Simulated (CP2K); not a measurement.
```xyz
3
Lattice="3.3500 0.0000 0.0000 -1.6750 2.9012 0.0000 0.0000 0.0000 5.8600" Properties=species:S:1:pos:R:3 pbc="T T T"
Ta    0.0000    0.0000    0.0000
S     1.6750    0.9671    4.3950
S     0.0000    1.9341    1.4650
```

Space group P-3m1; not relaxed (largest force 1.1 eV/Å); computed pressure about 8 GPa in this cell.

All numbers below come from Kohn-Sham DFT of a periodic cell, PBE, GTH-PBE with UZH-TZVP basis in CP2K 2026.2.

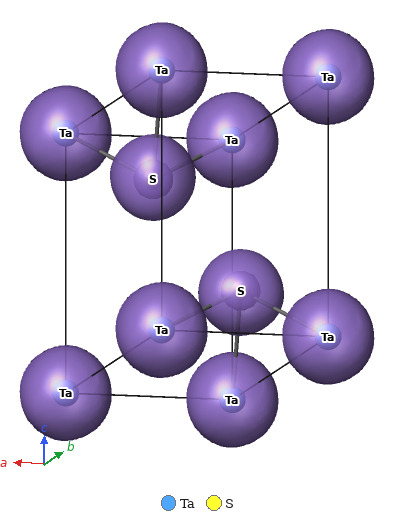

TaS2. Isosurface of the valence pseudo-density at 0.8 e/Å³ (purple), seen at an oblique angle. Sticks mark near contacts.

Q: Which contacts does the surface bridge?

A: At this value the density breaks into separate islands; it holds about 55 % of the electrons treated as valence. It bridges none of the near contacts. It is pinched off along the sampled Ta–S (2.43 Å) contacts. On the grid the lowest density along these lines, outside the cores, is 0.55 e/Å³ (Ta–S, 2.43 Å).

Cost: the PBE single point behind this (3 atoms in its input) took 42 s (wall time) on one thread of Arm Neoverse V2. The command was `OMP_NUM_THREADS=1 cp2k.psmp -i tas2_scf.inp -o tas2_scf.out`. The host was shared with other jobs.
